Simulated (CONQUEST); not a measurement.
# A series of single points on Al2Os

System: Al2Os (I4/mmm, 6 atoms in the cell).
Method: Kohn-Sham DFT of a periodic cell, PBE, PseudoDojo NC PBE, no spin polarisation (CONQUEST 1.3).

The 7 runs differ only in the geometry, by an even scaling of the cell at fixed fractional positions. The structure derives from a Materials Project entry.

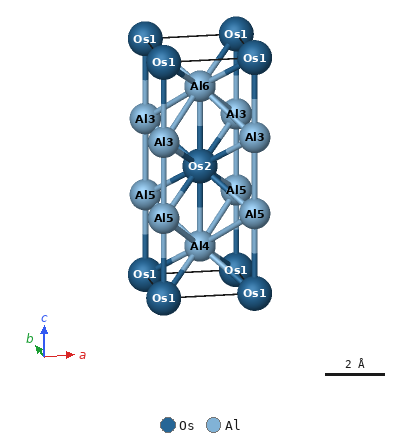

Figure 1. The structure of run 4 (ball-and-stick view of the cell of the calculation, seen slightly off an axis; atoms are numbered from 1 in the order of the input).

## Input of run 4
```
IO.Title Al2Os
IO.Coordinates coords.dat
IO.FractionalAtomicCoords T
IO.Iprint 2
IO.Iprint_init 1
General.NumberOfSpecies 2
General.PseudopotentialType hamann
AtomMove.TypeOfRun static
AtomMove.FullStress T
Grid.PointsAlongX 32
Grid.PointsAlongY 32
Grid.PointsAlongZ 80
DM.SolutionMethod diagon
Diag.MPMesh T
Diag.GammaCentred T
Diag.MPMeshX 8
Diag.MPMeshY 8
Diag.MPMeshZ 4
Diag.kT 0.00183747
minE.SCTolerance 1e-6
SC.MaxIters 100
IO.AtomChargeOutput T
%block ChemicalSpeciesLabel
1 190.200 Os
2 26.980 Al
%endblock
```

Command:
```bash
OMP_NUM_THREADS=1 Conquest
```

Lattice vectors (Å) and fractional positions of run 4:
```
   3.155327    0.000000    0.000000
   0.000000    3.155327    0.000000
   0.000000    0.000000    8.302540
Os  0.000000  0.000000  0.000000
Os  0.500000  0.500000  0.500000
Al  0.000000  0.000000  0.661332
Al  0.500000  0.500000  0.161332
Al  0.000000  0.000000  0.338668
Al  0.500000  0.500000  0.838668
```

Run 3 has the same physical settings and fractional positions; its lattice vectors (Å) are:
```
   3.134149    0.000000    0.000000
   0.000000    3.134149    0.000000
   0.000000    0.000000    8.246817
```

## Results, with one run withheld

| run | volume per atom (Å³) | free energy per atom, from the lowest run given (meV) | pressure (GPa) | gap on the mesh (eV) |
| --- | --- | --- | --- | --- |
| 1 | 12.950 | 70.61 | 20.53 | 0.50 |
| 2 | 13.226 | 40.46 | 14.95 | 0.49 |
| 3 | 13.501 | ? | ? | ? |
| 4 | 13.777 | 5.62 | 5.58 | 0.46 |
| 5 | 14.052 | 0.00 | 1.33 | 0.45 |
| 6 | 14.328 | 0.58 | −1.95 | 0.43 |
| 7 | 14.603 | 6.46 | −5.03 | 0.42 |

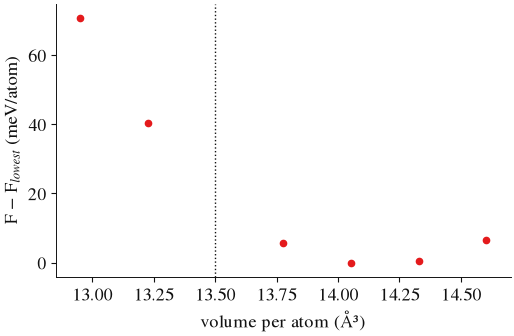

Figure 2. Free energy per atom of the runs given; the dotted line marks run 3.

Estimate the energy of run 3 from the others.

A cubic polynomial in V^(−2/3) (the Birch–Murnaghan form), fitted to the 6 runs given, misses them by at most 0.26 meV per atom. With x = V^(−2/3) − 0.17380 Å⁻², it reads F = 5.0713 + 3791.7 x + 6.3829e+05 x² + 1.8178e+06 x³ (meV per atom). At run 3 it gives 19.06 meV per atom, and the run itself gives 19.17. The slope of the fit gives a pressure −dF/dV of 9.92 GPa there, and the run prints 10.24 GPa. The two needn't agree exactly: the fit is approximate, and the printed stress carries an error of its own. The fit has its minimum at 14.168 Å³ per atom, where V d²F/dV² gives 182 GPa. Cell shape and fractional positions are held, so this is the stiffness under even scaling; the relaxed bulk modulus wasn't computed. The gap on the mesh goes, without turning, from 0.50 eV in run 1 to 0.42 eV in run 7; run 3 has 0.47 eV. These are gaps of this functional on this mesh, which can miss the band edges; they aren't the measured gap.

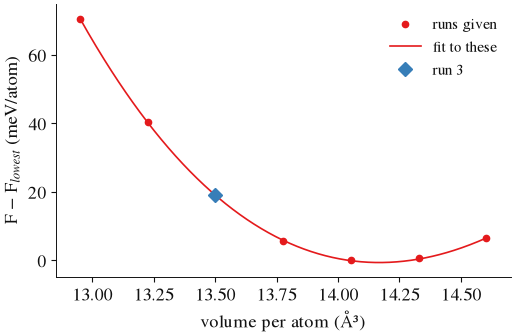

Figure 3. The fit and the withheld run.

## Some lines of the output (run 3)
```
[...]
          DFT Total Energy                 :      -211.724334319693753 Ha
          Free Energy (E-TS)               :      -211.724695099814028 Ha
          DFT Total Energy                 :      -211.724633764813746 Ha
          Free Energy (E-TS)               :      -211.724688786842620 Ha
          DFT Total Energy                 :      -211.724599108781149 Ha
          Free Energy (E-TS)               :      -211.724671109143003 Ha
          DFT Total Energy                 :      -211.724652812218324 Ha
          Free Energy (E-TS)               :      -211.724668244477812 Ha
          DFT Total Energy                 :      -211.724658541296805 Ha
          Free Energy (E-TS)               :      -211.724668905257971 Ha
          DFT Total Energy                 :      -211.724659251376409 Ha
      | Free Energy as E-TS      =      -211.724668905257971 Ha
      |* DFT total energy        =      -211.724659251376409 Ha
    force: Average pressure:     10.23959383 GPa
```

Notes: Spin–orbit coupling is left out, which matters for Os. With a small basis of atomic orbitals these values can differ much from converged plane-wave results.

Timing: 7 timed runs behind this (PBE equation of state) needed 3.9 to 4.5 min of wall time each (median 4.4 min), on one thread of Intel Xeon Platinum 8175M (Skylake/Cascade Lake). The hosts were shared with other jobs.
